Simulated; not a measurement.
# Energy of Ta₂N along a shift of atoms along one path

System: Ta₂N (C2/m, 3 atoms in the cell).
Method: DFT PBE, scalar-relativistic, plane waves, PAW, no spin polarisation.

The 9 runs differ only in the geometry, by a shift of atoms along one path in a fixed cell. The shift s is measured from run 5: Ta1 moves along the Cartesian direction (0.00, 1.00, 0.00), and Ta2 with it in fixed proportion. The structure derives from a Materials Project entry.

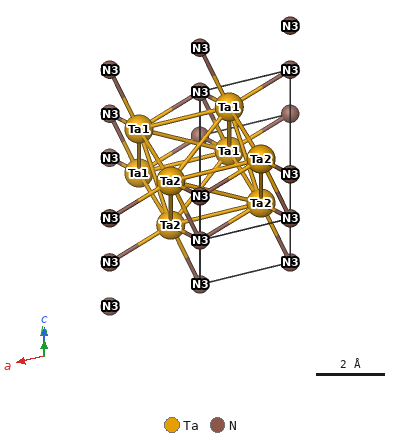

Figure 1. The structure of run 5 (ball-and-stick view of the cell of the calculation, repeated 2 × 2 × 1, seen at an oblique angle; atoms are numbered from 1 in the order of the input). An atom can appear more than once, as a periodic image.

## Input of run 5
```yaml
crystal:
  lattice:
    - [3.1011400595, 0.0, 0.0]
    - [-1.5505700297, 2.6856660722, 0.0]
    - [0.0, 0.0, 4.8818900388]
  atoms:
    - { symbol: Ta, position: [0.6759753444, 0.3519506888, 0.7449050326] }
    - { symbol: Ta, position: [0.3240246556, 0.6480493112, 0.2550949674] }
    - { symbol: "N", position: [0.0, 0.0, 0.0] }
basis:
  ecutwfc: 420
kpoints:
  mp_grid: { grid: [18, 18, 10] }
hamiltonian:
  xc: pbe
scf:
  occupations: { method: gaussian, width: 0.15 }
output:
  forces: true
  stress: true
  eigenvalues: true
```

Command:
```bash
dft run input.yaml --threads 2 --pin off --max-ram 5120MiB --backend cpu --events-out ev --progress --plain --runs-dir out
```

Lattice vectors (Å) and fractional positions of run 5:
```
   3.101140    0.000000    0.000000
  -1.550570    2.685666    0.000000
   0.000000    0.000000    4.881890
Ta  0.675975  0.351951  0.744905
Ta  0.324025  0.648049  0.255095
N   0.000000  0.000000  0.000000
```

Run 8 differs from it as follows:
```diff
-    - { symbol: Ta, position: [0.6759753444, 0.3519506888, 0.7449050326] }
-    - { symbol: Ta, position: [0.3240246556, 0.6480493112, 0.2550949674] }
+    - { symbol: Ta, position: [0.6992470388, 0.3984940776, 0.7449050326] }
+    - { symbol: Ta, position: [0.3007529612, 0.6015059224, 0.2550949674] }
```

## Results, with one run withheld

```csv
run,shift s of Ta1 (Å),"free energy per atom, from the lowest run given (meV)",pressure (GPa),force along the path (eV/Å)
1,−0.2500,86.45,5.52,2.977
2,−0.2000,44.27,3.17,2.102
3,−0.1500,15.95,1.43,1.310
4,−0.1000,0.00,0.36,0.622
5,0.0000,0.29,0.36,−0.670
6,0.0500,17.34,1.45,−1.380
7,0.1000,46.61,3.23,−2.147
8,0.1250,?,?,?
9,0.1500,89.84,5.73,−3.060
```

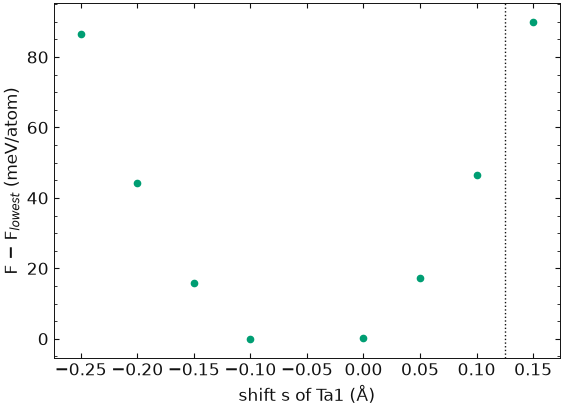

Figure 2. Free energy per atom of the runs given; the dotted line marks run 8.

What should run 8 give?

A cubic polynomial in the coordinate, fitted to the 8 runs given, misses them by at most 1.03 meV per atom. With x = s + 0.0500, it reads F = −6.4872 + 5.8173 x + 2351 x² + 70.034 x³ (meV per atom). At run 8 it gives 66.91 meV per atom, and the run itself gives 66.32. The slope of the fit gives a force −dF/ds of −2.505 eV/Å along the path (summed over the atoms that move), and the printed forces give −2.590 eV/Å. The fit has its minimum at s = −0.0512 Å. The fit misses that run by 0.59 meV per atom.

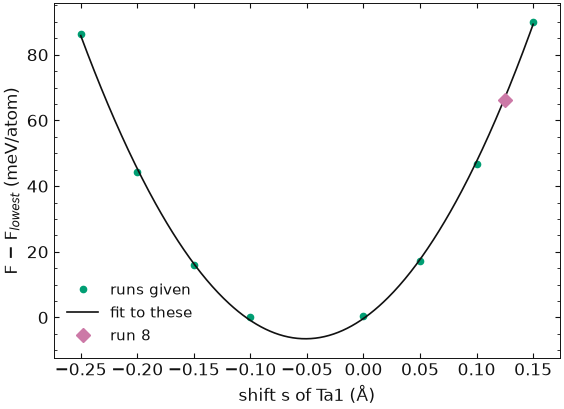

Figure 3. The fit and the withheld run.

## Output, shortened to warnings, some set-up lines, iterations and results (run 8)
```
Basis set: ecut = 420 eV, 773 PW (Γ), exchange–correlation on 48×48×72 points (8 copies of the dense FFT grid, shifted against one another)
Symmetry: 4 space group operations
k-points: 866 of 3240
Initial density: superposition of atomic densities (neutral atoms: chi_scale 0, normalization atom), corrected by the library's trained network
[...]
SCF iter   1: F=—  HF=-20250.708648 eV  |F-HF|=—  |Δ(HF+E_count)|=         —  Δρ=6.60e-3  dr2=1.36e-2  ethr=1.77e-3  ⟨swp⟩=5.0  Hψ=76653  notcnv=0
SCF iter   2: F=—  HF=-20250.707042 eV  |F-HF|=—  |Δ(HF+E_count)|=   1.61e-3  Δρ=3.77e-3  dr2=4.15e-3  ethr=4.39e-5  ⟨swp⟩=1.0  Hψ=24252  notcnv=0
SCF iter   3: F=—  HF=-20250.706717 eV  |F-HF|=—  |Δ(HF+E_count)|=   3.24e-4  Δρ=1.08e-3  dr2=7.44e-4  ethr=1.34e-5  ⟨swp⟩=2.2  Hψ=20856  notcnv=0
SCF iter   4: F=—  HF=-20250.706591 eV  |F-HF|=—  |Δ(HF+E_count)|=   1.26e-4  Δρ=2.75e-4  dr2=2.75e-5  ethr=2.40e-6  ⟨swp⟩=2.0  Hψ=23298  notcnv=0
SCF iter   5: F=—  HF=-20250.706598 eV  |F-HF|=—  |Δ(HF+E_count)|=   6.94e-6  Δρ=4.43e-5  dr2=9.70e-7  ethr=8.87e-8  ⟨swp⟩=2.0  Hψ=22875  notcnv=0
SCF iter   6: F=-20250.706598 eV  HF=-20250.706598 eV  |F-HF|=1.06e-8  |Δ(HF+E_count)|=   1.14e-7  Δρ=1.09e-5  dr2=4.31e-8  ethr=3.23e-10  ⟨swp⟩=6.7  Hψ=78757  notcnv=0
SCF 1 converged in 6 iterations: F = -20250.706598 eV  dr2 = 4.31e-8
SCF converged after 6 iterations
Free energy (F): -20250.706598 eV
Harris-Foulkes:  -20250.706598 eV  (|F-HF|=1.06e-8)
Internal energy: -20250.692843 eV  (E = F + TS)
E sigma→0 (E₀):  -20250.699721 eV
Entropy (-TS):   -0.013754 eV (-4.585 meV/atom)
Fermi energy:    19.679814 eV
--- Per-component energies (eV) ---
  E_band       = -176.983414
  E_kinetic    = 865.775364
  E_local      = -1253.719138  (includes V_loc(G=0)·N_el)
  E_nonlocal   = 74.194737
  E_hartree    = 434.466744
  E_xc         = -498.431041
  E_vxc        = -486.424877  (∫ρ·V_xc dr)
  E_paw        = -16920.918836  (= ΣΔE_a)
  E_vpaw       = -245.743474  (= ΣTr[D̂ρ^β])
  E_aug_tail   = 0.000344  (compensation charges beyond the density's cutoff)
  E_ewald      = -2952.061019
  E_smearing   = -0.013754  (= −TS)
  E_closure    = 0.000000  (closes the sum)
  Σ components = -20250.706598   (vs F -20250.706598, Δ=0.00e0)
--- Forces (eV/Å), atoms counted from 1 ---
  atom   1  Ta    -0.00000000    -1.29498845    -0.49062087
  atom   2  Ta     0.00000000     1.29498845     0.49062087
  atom   3  N      0.00000000     0.00000000     0.00000000
  max |Σ_I F_I| component: 0.00e0 eV/Å
--- Stress (GPa, compression-positive) ---
        0.071564       0.000000       0.000000
        0.000000       7.678867       9.741130
        0.000000       9.741131       5.420429
  P = ⅓ Tr σ = 4.3903 GPa (43.903 kbar)
```

Notes: Spin–orbit coupling is left out, which matters for Ta. The cell holds an odd number of electrons but the run has no spin polarisation.

Run times: 9 timed runs behind this (PBE single point; inputs of 3 atoms) took 5.2 to 7.3 s of wall time each (median 5.4 s), on 2 threads of AMD EPYC 9R45 (Zen 5). The hosts were shared, so the times are rough. The program was a development build.
